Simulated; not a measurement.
System: Ge16H11C2N (slab).

Input file:

```
crystal:
  lattice:
    - [8.0601468051, 0.0, 0.0]
    - [-4.0300734025, 6.9802918914, 0.0]
    - [0.0, 0.0, 25.6779764426]
  atoms:
    - { symbol: Ge, position: [0.6666666667, 0.3333333333, 0.3711351641] }
    - { symbol: Ge, position: [0.6666666667, 0.8333333333, 0.3711351641] }
    - { symbol: Ge, position: [0.1666666667, 0.3333333333, 0.3711351641] }
    - { symbol: Ge, position: [0.1666666667, 0.8333333333, 0.3711351641] }
    - { symbol: Ge, position: [0.5, 0.5, 0.403171773] }
    - { symbol: Ge, position: [0.5, 0.0, 0.403171773] }
    - { symbol: Ge, position: [0.0, 0.5, 0.403171773] }
    - { symbol: Ge, position: [0.0, 0.0, 0.403171773] }
    - { symbol: Ge, position: [0.0, 0.5, 0.4992111026] }
    - { symbol: Ge, position: [0.0, 0.0, 0.4992111026] }
    - { symbol: Ge, position: [0.5, 0.5, 0.4992111026] }
    - { symbol: Ge, position: [0.5, 0.0, 0.4992111026] }
    - { symbol: Ge, position: [0.8333333333, 0.6666666667, 0.5310859461] }
    - { symbol: Ge, position: [0.8333333333, 0.1666666667, 0.5310859461] }
    - { symbol: Ge, position: [0.3333333333, 0.6666666667, 0.5310859461] }
    - { symbol: Ge, position: [0.3333333333, 0.1666666667, 0.5310859461] }
    - { symbol: H, position: [0.6666666667, 0.3333333333, 0.3103393959] }
    - { symbol: H, position: [0.6666666667, 0.8333333333, 0.3103393959] }
    - { symbol: H, position: [0.1666666667, 0.3333333333, 0.3103393959] }
    - { symbol: H, position: [0.1666666667, 0.8333333333, 0.3103393959] }
    - { symbol: C, position: [0.5159328918, 0.405874558, 0.6428938219] }
    - { symbol: "N", position: [0.5312382506, 0.2646893762, 0.6105158811] }
    - { symbol: C, position: [0.5186625117, 0.1093652975, 0.6428938219] }
    - { symbol: H, position: [0.6330675415, 0.4688927274, 0.6722497176] }
    - { symbol: H, position: [0.3748041946, 0.3387593225, 0.6629109755] }
    - { symbol: H, position: [0.5268627228, 0.5231311985, 0.617794492] }
    - { symbol: H, position: [0.6666666667, 0.3333333333, 0.5930067132] }
    - { symbol: H, position: [0.6358550021, 0.165122536, 0.6722497176] }
    - { symbol: H, position: [0.531638607, 0.0042256707, 0.617794492] }
    - { symbol: H, position: [0.3776149839, 0.0334710739, 0.6629109755] }
basis:
  ecutwfc: 420
kpoints:
  mp_grid: { grid: [3, 3, 1] }
hamiltonian:
  xc: pbe
  dispersion: d3bj
scf:
  occupations: { method: gaussian, width: 0.1 }
output:
  forces: true
  eigenvalues: true
  write_density: true
  write_potential: true
  elf: true
  volumetric_format: npy
relax:
  adjacent_minimum: "off"
  f_tol: 0.04
  max_steps: 100
  constraints: [{ sites: [0, 1, 2, 3, 4, 5, 6, 7] }]
efield:
  axis: 3
  dipole_correction: true
  ramp_width: 0.04
```

Launched as:

```sh
dft run input.yaml --threads 4 --pin off --max-ram 10240MiB --backend cpu --events-out ev --progress --plain --runs-dir out
```

The fields are those of the run's last geometry, not of the input's.

Method: DFT PBE+D3(BJ), scalar-relativistic, plane waves, PAW.

**What will maps of the valence pseudo-density and electron localisation function show?**

C–H (1.10 Å): ρ at the midpoint is about 2 e/Å³; the ELF climbs to about 1 towards the hydrogen, as it does in any bond to H: an ordinary covalent bond to hydrogen.
Ge–Ge (2.47 Å): ρ is about 0.49 e/Å³ halfway; the ELF peaks at about 0.75 between the atoms; a shared electron pair.

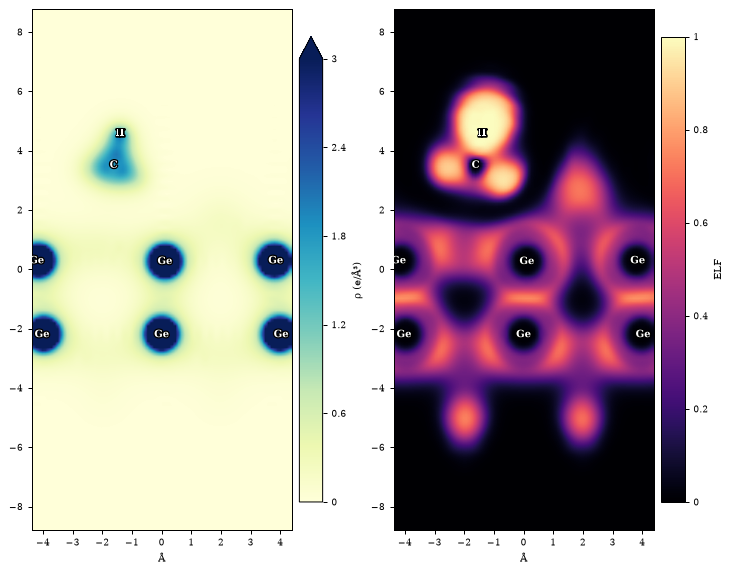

Computed valence pseudo-density and electron localisation function on the (010) plane of the calculation cell, a cut from vacuum to vacuum, in this order. Atoms just off the plane (H, 0.5 Å away) can leave unmarked features too.

Core electrons are frozen (PAW), and the valence fields are smoothed inside the atomic spheres.

Timing: the PBE+D3(BJ) relaxation behind this (30 atoms in its input) took 33 min on 4 threads of Intel Xeon at 2.5 GHz (Skylake/Cascade Lake), with a peak memory of 4.3 GiB. The host was shared with other jobs. The program was a development build.
